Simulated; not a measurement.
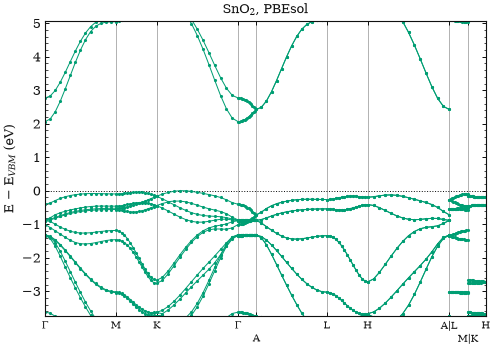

Band structure. Energies are counted from the top of the valence band.

Calculation on SnO₂, space group P6_3/mmc (No. 194), 6 atoms in the cell; a = 3.231 Å, c = 10.791 Å (hexagonal axes).

PBEsol, built-in PAW, no spin polarisation, no spin-orbit coupling, 7×7×3 k mesh, 420 eV cutoff.

Question: Read off the fundamental gap and say whether it is direct.

Answer: The bands leave a gap. The gap along this path is 2.06 eV and indirect, from the valence-band top between K and Γ to the conduction-band bottom at Γ; the smallest direct gap is 2.47 eV, at Γ. At M the top valence band lies only 0.10 eV lower.

Question: What are the direct gaps at Γ and A?

Answer: The direct gaps are 2.47 eV at Γ and 3.15 eV at A.

The PAW data sets were made with another functional. LDA, GGA and most meta-GGA functionals understate gaps. The cell is at −4 GPa in this functional. The usual form of SnO2 is rutile.

Run time: the PBEsol band structure behind this (6 atoms in its input) took 18 s (wall time) on 2 threads of Intel Xeon at 2.5 GHz (Skylake/Cascade Lake), with a peak memory of 0.52 GiB. The host was shared with other jobs. The program was a development build.
